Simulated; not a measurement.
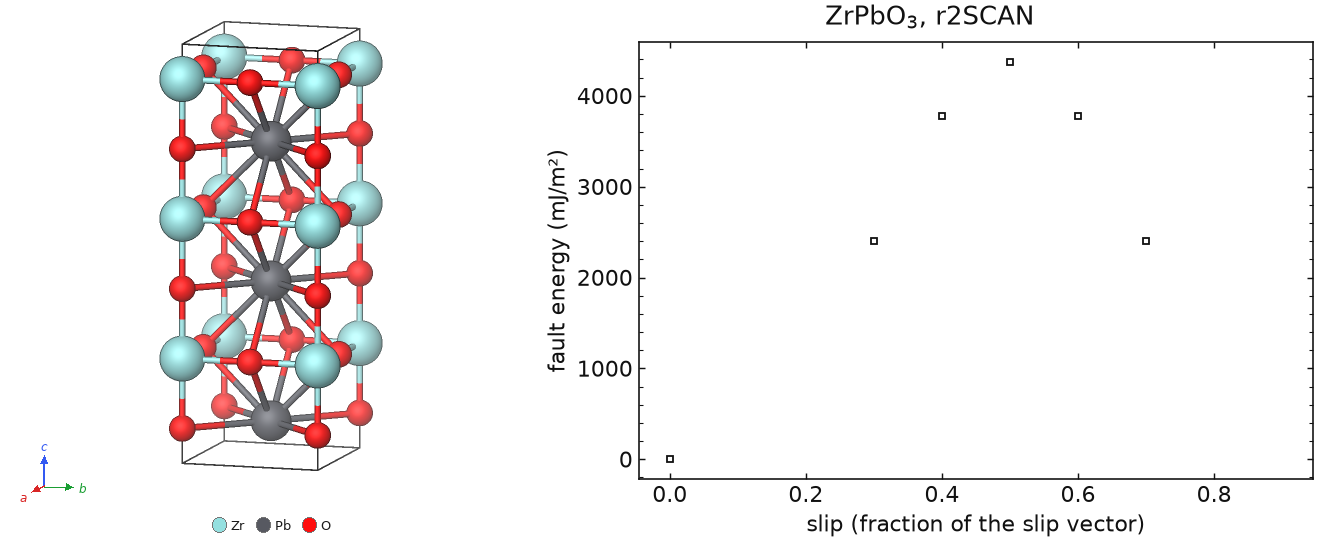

Plotted: fault energy against slip for ZrPbO₃, space group Pm-3m (No. 221). The cell is drawn beside the plot.

Starting cell:
```yaml
crystal:
  lattice:
    - [0.00000, -4.15955, 0.00000]
    - [0.00000, 0.00000, -4.15955]
    - [12.47865, 0.00000, 0.00000]
  atoms:
    - { symbol: Zr, position: [0.00000, 0.00000, 0.24998] }
    - { symbol: Zr, position: [0.00000, 0.00000, 0.58332] }
    - { symbol: Zr, position: [0.00000, 0.00000, 0.91665] }
    - { symbol: Pb, position: [0.50000, 0.50000, 0.08332] }
    - { symbol: Pb, position: [0.50000, 0.50000, 0.41665] }
    - { symbol: Pb, position: [0.50000, 0.50000, 0.74998] }
    - { symbol: O, position: [0.00000, 0.00000, 0.08332] }
    - { symbol: O, position: [0.00000, 0.00000, 0.41665] }
    - { symbol: O, position: [0.00000, 0.00000, 0.74998] }
    - { symbol: O, position: [0.00000, 0.50000, 0.24998] }
    - { symbol: O, position: [0.00000, 0.50000, 0.58332] }
    - { symbol: O, position: [0.00000, 0.50000, 0.91665] }
    - { symbol: O, position: [0.50000, 0.00000, 0.24998] }
    - { symbol: O, position: [0.50000, 0.00000, 0.58332] }
    - { symbol: O, position: [0.50000, 0.00000, 0.91665] }
```

Computed with an electronic-structure code: rigid slide of a crystal across a plane by tilting cell vector c, one fault a cell, unrelaxed, by plane-wave density functional theory with PAW datasets, free energies less that of the undisturbed cell; scalar-relativistic. Level: r2SCAN, no spin polarisation.

```json
{"setting": "wave cutoff", "value": "500 eV"}
{"setting": "k mesh", "value": "6×6×2"}
{"setting": "occupations", "value": "Gaussian"}
{"setting": "smearing width", "value": "0.05 eV"}
{"setting": "k shift", "value": "(0, 0, 0) (mesh steps)"}
{"setting": "start", "value": "relaxed"}
{"setting": "height of the cut", "value": "0 (fraction of cell vector c)"}
{"setting": "slip vector", "value": "(1, 0) (multiples of cell vectors a and b)"}
```

The points at slip 0.6, 0.7, 0.8 and 0.9 follow from computed ones by symmetry.

The points at slip 0.1, 0.2, 0.8 and 0.9 are left out of the plot. What values does the calculation give there?

| slip (fraction of the slip vector) | fault energy (mJ/m²) |
| --- | --- |
| 0.1 | 241.9 |
| 0.2 | 1053.6 |
| 0.8 | 1053.6 |
| 0.9 | 241.9 |

Run times: 6 of the runs behind this (r2SCAN single point; inputs of 15 atoms) took 19 to 60 s of wall time each (median 52 s), on 2 threads of Arm Neoverse V2. Launch command: `dft run input.yaml --threads 2 --pin off --max-ram 5120MiB --backend cpu --events-out ev --progress --plain --runs-dir out`. The hosts were shared, and the program was a development build.
